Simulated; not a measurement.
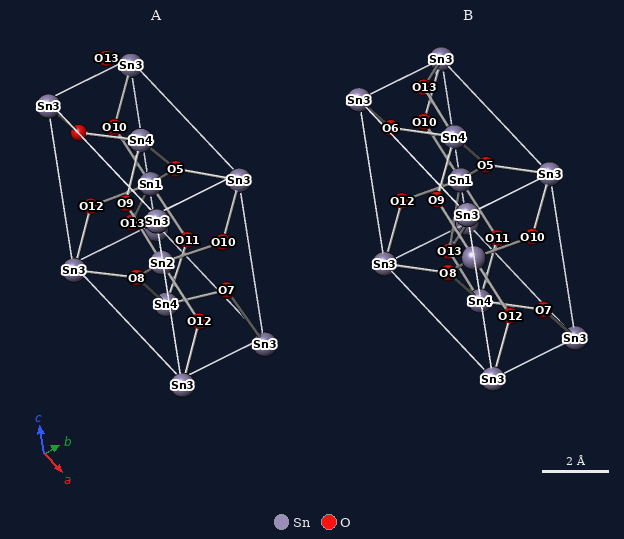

Two geometries of a defect cell of composition Sn$_{4}$O$_{9}$, drawn at one scale. One is the start of a relaxation, the other its converged end. The picture is a ball-and-stick view of the cell of the calculation, seen slightly off an axis.

All numbers below come from DFT PBE, scalar-relativistic, plane waves, PAW. Settings: plane-wave cutoff 420 eV; k-point mesh 3 × 3 × 3; occupations gaussian; smearing width 0.02 eV; no spin polarisation; atoms relaxed in a fixed cell; force threshold 0.02 eV/Å; at most 60 steps.

Q: Which of the two is the end point?

A: Structure A is the relaxed one. Case: O interstitial, charge +0, atoms relaxed. The largest move is that of O13, 1.02 Å along [−1 1 1]. By element the largest moves are O 1.02 Å, Sn 0.20 Å. The cell stays as it was. Among the contacts that change: Sn4–O13 2.564 → 3.561 Å, Sn2–O13 2.567 → 3.166 Å, Sn3–O7 2.089 → 2.639 Å, Sn3–O13 2.542 → 2.041 Å. Among the angles between lasting bonds that change: Sn1–O13–Sn3 96.8° → 135.1°, O6–Sn3–O13 132.9° → 161.0°, O12–Sn3–O13 131.3° → 105.1°. The energy falls by 4.084 eV per cell of the calculation in 14 accepted moves (16 points after the start). Largest force component: 2.9 eV/Å at the start, 0.0054 eV/Å at the end. The line search rejected the trial step at point 10 of the run, counted from 0. 1 step only repeated the SCF at the same geometry. The run took 3.4 min on 4 threads of Intel(R) Xeon(R) Processor @ 2.50GHz (Skylake/Cascade Lake), on a shared host, peak memory 0.61 GiB.

Limits of the set-up: the periodic images lie only 5.8 Å apart, so the values are limited by the cell's size.
